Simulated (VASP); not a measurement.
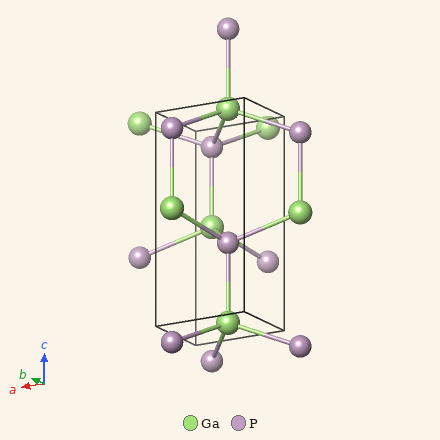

The compound is GaP (space group P6_3mc, No. 186), taken as the geometry relaxed with VASP Kohn-Sham DFT of a periodic cell, rev-vdW-DF2, VASP PAW PBE potentials, recommended (VASP 6.6.1).

Bonds are taken as Ga–P below 2.7 Å. The graph is simplified in the usual way: terminal and isolated atoms are pruned, two-connected atoms become edges.

### What kind of net remains, and which atoms are its nodes?

A uninodal 4-connected, three-periodic net: Ga and P are 4-connected nodes.

### Does the net have a name?

It is the lon net, known from lonsdaleite, wurtzite and tridymite.

### Is the net interpenetrated?

It is a single net, without interpenetration.

### Give the point symbol of each node (shortest cycle at each angle).

Ga and P: 6^6.

The rev-vdW-DF2 cell relaxation behind this (4 atoms in its input) took 2.6 min on one MPI rank of AMD EPYC 9R45 (Zen 5). Launch command: `mpirun -np 1 vasp_std > vasp.out`. The host was shared, so the time is rough.
